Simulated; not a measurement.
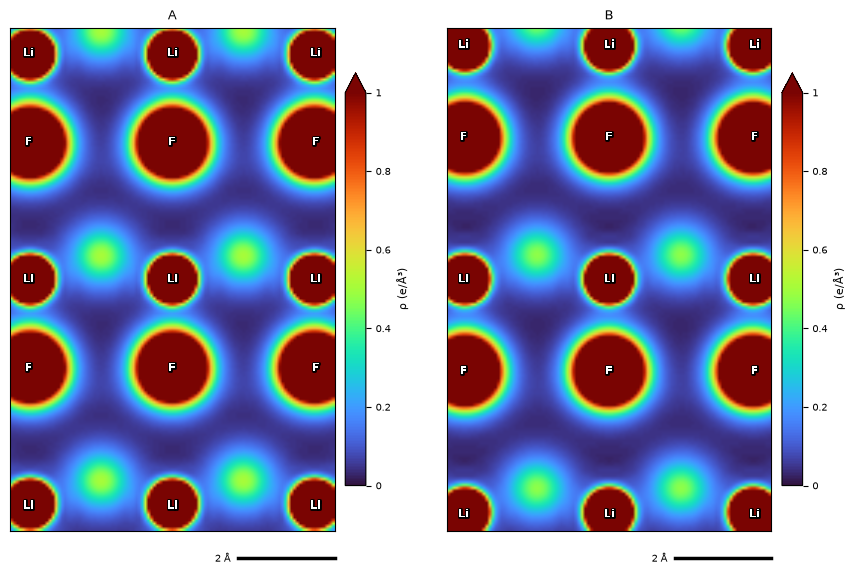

LiF. The valence charge density (pseudo) of two cells that differ in size and shape, on the (010) plane of each (indices in the axes of the calculation cell), at one length scale and on one colour scale; one has 9.0 and the other 9.6 Å³ an atom.

These are results of an electronic-structure code, DFT LDA, scalar-relativistic, plane waves, PAW, not measurements.

The density is the valence pseudo-density of a PAW calculation; it isn't the true density close to the nuclei.

The larger cell:

```
Li F
1.0
     3.01324    0.00000    0.00000
    -1.50662    2.60954    0.00000
     0.00000    0.00000    4.86216
Li F
2 2
Direct
  0.33333 0.66667 0.38398
  0.66667 0.33333 0.88398
  0.33333 0.66667 0.99102
  0.66667 0.33333 0.49102
```

The smaller cell: a = 2.973 Å, b = 2.973 Å, c = 4.683 Å, α = 90.00°, β = 90.00°, γ = 120.00°.

Question: Which is the denser cell? Describe the effect of the change.

Answer: Panel A is the smaller cell, by 6 % in volume. From the larger cell to the smaller, one Li–F contact goes from 1.91 to 1.84 Å, and the density at its midpoint from 0.36 to 0.43 e/Å³; the pressure goes from −1.6 to 2.4 GPa; the Kohn–Sham gap goes from 7.7 eV to 8.0 eV.

Two timed runs behind this (LDA single point; inputs of 4 atoms) took 1.1 s of wall time each, on one thread of AMD EPYC 9R45 (Zen 5). Launch command: `dft run input.yaml --threads 1 --pin off --max-ram 2048MiB --backend cpu --events-out ev --progress --plain --runs-dir out`. The hosts were shared, and the program was a development build.
